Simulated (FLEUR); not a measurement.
**BaF$_{2}$: 7 runs along one coordinate**

System: BaF$_{2}$ (3 atoms in the cell).
Method: Kohn-Sham DFT of a periodic cell, PBE, all-electron, no spin polarisation (FLEUR MaX-R8.1 (later development tree)).

The 7 runs differ only in the geometry, by an even scaling of the cell at fixed fractional positions. The structure derives from an entry of the Crystallography Open Database.

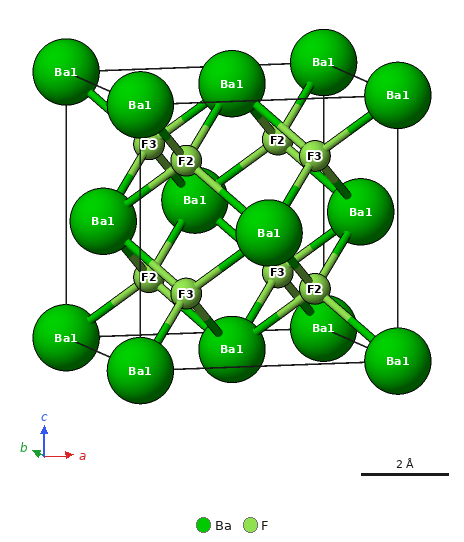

Figure 1. The structure of run 4 (ball-and-stick view of the cell 4 times as large as that of the calculation, set on its symmetry axes, seen slightly off an axis; atoms are numbered from 1 in the order of the input).

**Input of run 4**
```
<?xml version="1.0" encoding="UTF-8" standalone="no"?>
<fleurInput fleurInputVersion="0.39">
   <comment>
      BaF2                                                                                                
   </comment>
   <calculationSetup>
      <cutoffs Kmax="4.1" Gmax="12.7" GmaxXC="12.7" numbands="0"/>
      <scfLoop itmax="60" minDistance="0.00001" maxIterBroyd="15" imix="Anderson" alpha="0.05" precondParam="0.0" spinf="2.0" sdNocoIR="T"/>
      <coreElectrons ctail="T" frcor="F" kcrel="0" coretail_lmax="0"/>
      <xcFunctional name="pbe" relativisticCorrections="F"/>
      <magnetism jspins="1"/>
      <soc l_soc="F" theta="0.0" phi="0.0" spav="F"/>
      <expertModes spex="0" secvar="F"/>
      <geometryOptimization l_f="T" forcealpha="1.0" forcemix="BFGS" epsdisp="0.0005" epsforce="0.0002"/>
      <ldaU l_linMix="F" mixParam="0.05" spinf="1.0"/>
   </calculationSetup>
   <cell>
      <bzIntegration valenceElectrons="34.0" mode="hist" fermiSmearingEnergy="0.00183747">
         <kPointListSelection listName="default-1"/>
         <!-- k-points included here -->
         <xi:include xmlns:xi="http://www.w3.org/2001/XInclude" href="kpts.xml"> </xi:include>
      </bzIntegration>
      <!-- symmetry operations included here -->
      <xi:include xmlns:xi="http://www.w3.org/2001/XInclude" href="sym.xml"> </xi:include>
      <bulkLattice scale="1.0">
         <bravaisMatrix>
            <row-1>    0.0000000000000000     5.8582454725662299     5.8582454725662299</row-1>
            <row-2>    5.8582454725662299     0.0000000000000000     5.8582454725662299</row-2>
            <row-3>    5.8582454725662299     5.8582454725662299     0.0000000000000000</row-3>
         </bravaisMatrix>
      </bulkLattice>
   </cell>
   <atomSpecies>
      <species name="Barium (Ba)" element="Ba" atomicNumber="56">
         <mtSphere radius="2.51" gridPoints="857" logIncrement="0.015"/>
         <atomicCutoffs lmax="10" lnonsphr="8"/>
         <electronConfig flipSpins="F">
            <coreConfig>(1s1/2) (2s1/2) (2p1/2) (2p3/2) (3s1/2) (3p1/2) (3p3/2) (4s1/2) (3d3/2) (3d5/2) (4p1/2) (4p3/2)</coreConfig>
            <valenceConfig>(5s1/2) (4d3/2) (4d5/2) (5p1/2) (5p3/2) (6s1/2)</valenceConfig>
         </electronConfig>
         <energyParameters s="6" p="5" d="4" f="4"/>
         <lo type="SCLO" l="0" n="5" eDeriv="0"/>
         <lo type="HELO" l="1" n="6" eDeriv="0"/>
         <lo type="HELO" l="1" n="6" eDeriv="1"/>
         <lo type="HELO" l="2" n="5" eDeriv="0"/>
         <lo type="HELO" l="2" n="5" eDeriv="1"/>
         <lo type="SCLO" l="3" n="4" eDeriv="2"/>
      </species>
      <species name="Fluorine (F)" element="F" atomicNumber="9">
         <mtSphere radius="2.04" gridPoints="697" logIncrement="0.016"/>
         <atomicCutoffs lmax="8" lnonsphr="6"/>
         <electronConfig flipSpins="F">
            <coreConfig>(1s1/2)</coreConfig>
            <valenceConfig>(2s1/2) (2p1/2) (2p3/2)</valenceConfig>
            <stateOccupation state="(2p1/2)" spinUp="0.833333" spinDown="0.833333"/>
            <stateOccupation state="(2p3/2)" spinUp="1.666667" spinDown="1.666667"/>
         </electronConfig>
         <energyParameters s="2" p="2" d="3" f="4"/>
         <lo type="SCLO" l="0" n="2" eDeriv="2"/>
         <lo type="SCLO" l="1" n="2" eDeriv="2"/>
         <lo type="SCLO" l="2" n="3" eDeriv="2"/>
      </species>
   </atomSpecies>
   <atomGroups>
      <atomGroup species="Barium (Ba)">
         <relPos label="                   1">.0000000000 .0000000000 .0000000000</relPos>
         <force calculate="T" relaxXYZ="TTT"/>
      </atomGroup>
      <atomGroup species="Fluorine (F)">
         <relPos label="                   2">-1.000/4.000 -1.000/4.000 -1.000/4.000</relPos>
         <relPos label="                   3">1.000/4.000 1.000/4.000 1.000/4.000</relPos>
         <force calculate="T" relaxXYZ="TTT"/>
      </atomGroup>
   </atomGroups>
   <output dos="F" band="F" slice="F">
      <checks vchk="F" cdinf="F"/>
      <bandDOS minEnergy="-.5*Htr" maxEnergy="0.5*Htr" sigma="0.015" storeEVData="T"/>
      <vacuumDOS vacdos="F" integ="F" star="F" nstars="0" locx1="0.0" locy1="0.0" locx2="0.0" locy2="0.0" nstm="0" tworkf="0.0"/>
      <unfoldingBand unfoldBand="F" supercellX="1" supercellY="1" supercellZ="1"/>
      <plotting iplot="0" polar="F">
         <plot TwoD="T" vec1="  1.0  0.0  0.0" vec2="  0.0  1.0  0.0" vec3="  0.0  0.0  1.0" zero="  0.0  0.0  0.0" file="plot"/>
      </plotting>
      <chargeDensitySlicing numkpt="0" minEigenval="0.0" maxEigenval="0.0" nnne="0" pallst="F"/>
      <specialOutput eonly="F"/>
      <moessbauerParams electricFieldGradient="T" isomerShift="T" coreHyperfine="T" valenceHyperfine="T"/>
      <magneticCircularDichroism mcd="F" energyLo="-10.0" energyUp="0.0"/>
   </output>
  <!-- We include the file relax.xml here to enable relaxations (see documentation) -->
  <xi:include xmlns:xi="http://www.w3.org/2001/XInclude" href="relax.xml"> <xi:fallback/> </xi:include>
</fleurInput>
```

Command:
```bash
inpgen -f crystal.txt -profile fastHighL; fleur_MPI
```

Run 3 has the same physical settings and fractional positions; its lattice vectors (Å) are:
```
   0.000000    3.079244    3.079244
   3.079244    0.000000    3.079244
   3.079244    3.079244    0.000000
```

**Results, with one run withheld**

```tsv
run	volume per atom (Å³)	free energy per atom, from the lowest run given (meV)	gap on the mesh (eV)
1	18.670	26.24	7.10
2	19.067	14.47	7.00
3	19.464	?	?
4	19.862	1.74	6.82
5	20.259	0.00	6.74
6	20.656	0.98	6.65
7	21.053	4.28	6.56
```

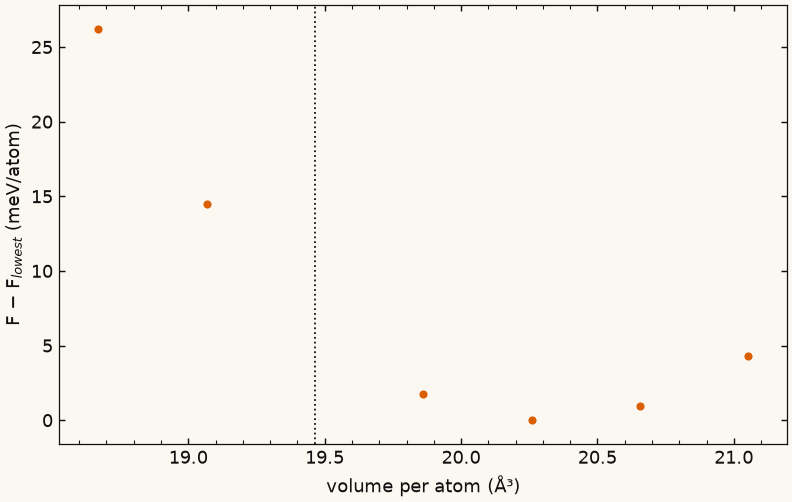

Figure 2. Free energy per atom of the runs given; the dotted line marks run 3.

Estimate the energy of run 3 from the others.

A cubic polynomial in V^(−2/3) (the Birch–Murnaghan form), fitted to the 6 runs given, misses them by at most 0.02 meV per atom. With x = V^(−2/3) − 0.13618 Å⁻², it reads F = 1.452 + 1584.5 x + 4.3387e+05 x² + 1.2301e+06 x³ (meV per atom). At run 3 it gives 6.44 meV per atom, and the run itself gives 6.47. The fit has its minimum at 20.309 Å³ per atom, where V d²F/dV² gives 54 GPa: the bulk modulus at this level, since symmetry fixes the shape and the positions. The gap on the mesh goes, without turning, from 7.10 eV in run 1 to 6.56 eV in run 7; run 3 has 6.91 eV. These are gaps of this functional on this mesh, which can miss the band edges; they aren't the measured gap.

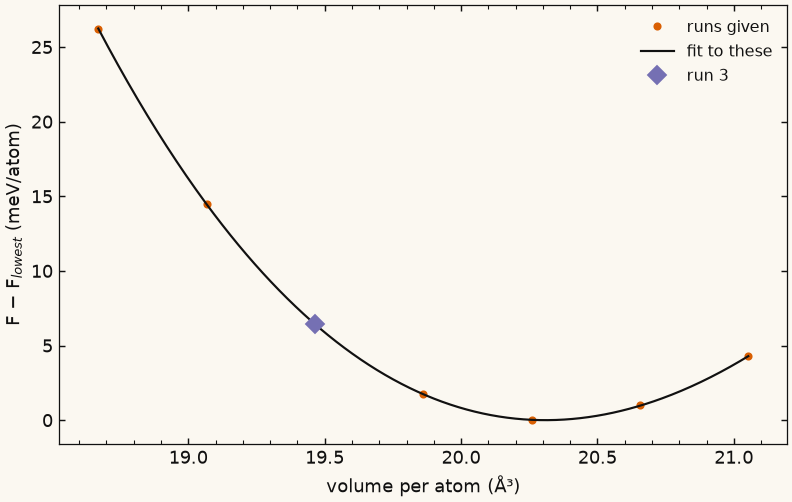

Figure 3. The fit and the withheld run.

**Output (run 3)**
```
Welcome to FLEUR        (www.flapw.de)
      MaX-Release 8.1          (www.max-centre.eu)

 ========== k-point set info ==========
 Selected k-point list: default-1
 k-point list type: mesh
 8 x 8 x 8
 Number of k points: 29

 ------------Calculation Setup---------------------------
 Number of MPI-tasks      :            1
 Number of PE/node        :            1
 Number of OMP-threads    :            1
 Most efficient MPI parallelization for:
           1          29
 Additional eigenvalue parallelization possible
 Number of basis functions:          597
 Approximate size of matrices (H+S) per k-point:         0.005 GB
 --------------------------------------------------------

 Iteration:     1   Distance:      15.16098995 me/bohr^3

 Iteration:     2   Distance:      12.85559454 me/bohr^3

 Iteration:     3   Distance:       4.28580358 me/bohr^3

 Iteration:     4   Distance:       5.94184723 me/bohr^3

 Iteration:     5   Distance:       0.84209487 me/bohr^3

 Iteration:     6   Distance:       1.03890117 me/bohr^3

 Iteration:     7   Distance:       0.15149075 me/bohr^3

 Iteration:     8   Distance:       0.02107438 me/bohr^3

 Iteration:     9   Distance:       0.06009145 me/bohr^3

 Iteration:    10   Distance:       0.00776562 me/bohr^3

 Iteration:    11   Distance:       0.00468687 me/bohr^3

 Iteration:    12   Distance:       0.00035784 me/bohr^3

 Iteration:    13   Distance:       0.00020318 me/bohr^3

 Iteration:    14   Distance:       0.00001052 me/bohr^3

 Iteration:    15   Distance:       0.00000169 me/bohr^3

 ********************************************************************
 Run finished successfully
 Stop message:
   all done
 ********************************************************************
```

Wall-clock times with 3 atoms in the input: PBE equation of state (6 runs), 38 to 44 s each; PBE single point, 63 s. They ran on one thread of AMD EPYC 7R43 (Zen 3). This isn't a like-for-like benchmark. The hosts were shared with other jobs, which can slow a run.
